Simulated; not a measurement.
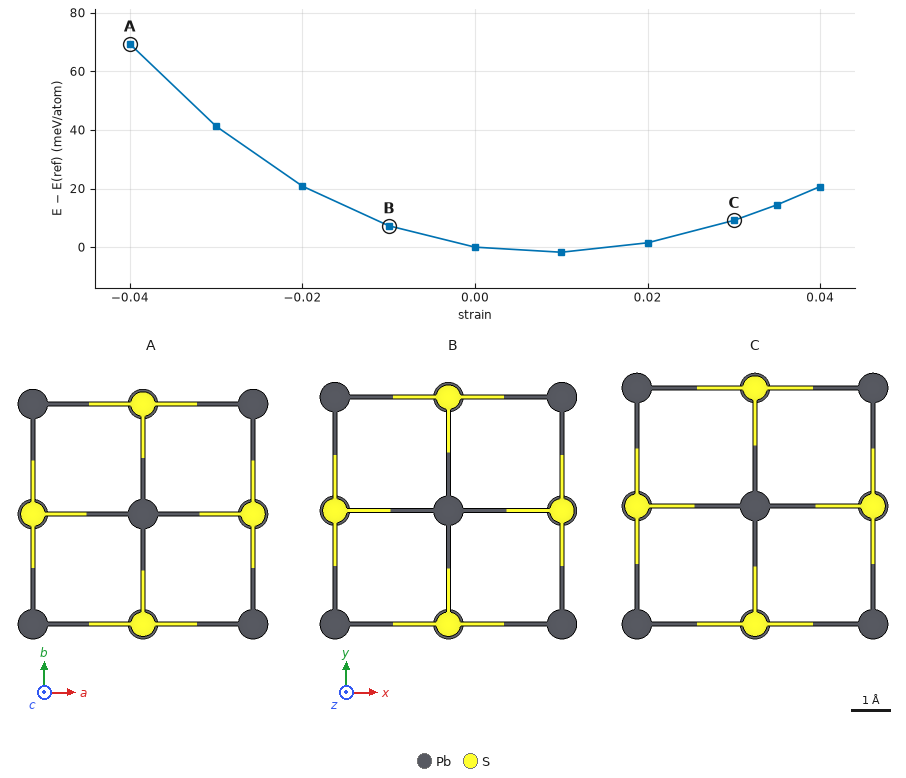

A crystal of PbS (Fm-3m): the cell is strained equally along x and y, with the atoms kept at their fractional coordinates. x, y and z are the Cartesian axes of the input. The lettered frames are marked on the plot. The picture is a ball-and-stick view of the conventional cell (4 times the calculation's cell), seen along the c axis. Lengths and directions refer to the drawn axes.

All numbers below come from an electronic-structure code, DFT r2SCAN, scalar-relativistic, plane waves, PAW. Settings: plane-wave cutoff 500 eV; k-point mesh 8 × 8 × 8; occupations gaussian; smearing width 0.05 eV; no spin polarisation. Energies (free energies at the smearing named) are counted from the cell as listed in its source, which wasn't relaxed.

### Describe the profile.

Of the computed points the lowest is at the strain 0.01, −1.7 meV/atom. At the ends of the scan the energy is 69.3 meV/atom (−0.04) and 20.7 meV/atom (0.04). The unrelaxed reference is under a pressure of 1.4 GPa, which tilts the curve. The distortion takes the space group from Fm-3m to I4/mmm. At the strain −0.04 the cell of the drawing goes a 5.930 → 5.693 Å, b 5.930 → 5.693 Å.

The computed points:

```tsv
strain	E − E(ref) (meV/atom)
−0.040	69.3
−0.030	41.2
−0.020	20.8
−0.010	7.3
0.000	0.0
0.010	−1.7
0.020	1.5
0.030	9.1
0.035	14.5
0.040	20.7
```

Timing: 10 of the runs behind this (r2SCAN single point; inputs of 2 atoms) took 5.2 to 13 s of wall time each (median 12 s), on one thread of Arm Neoverse V1 (where recorded). Some hosts were shared with other jobs. The program was a development build.
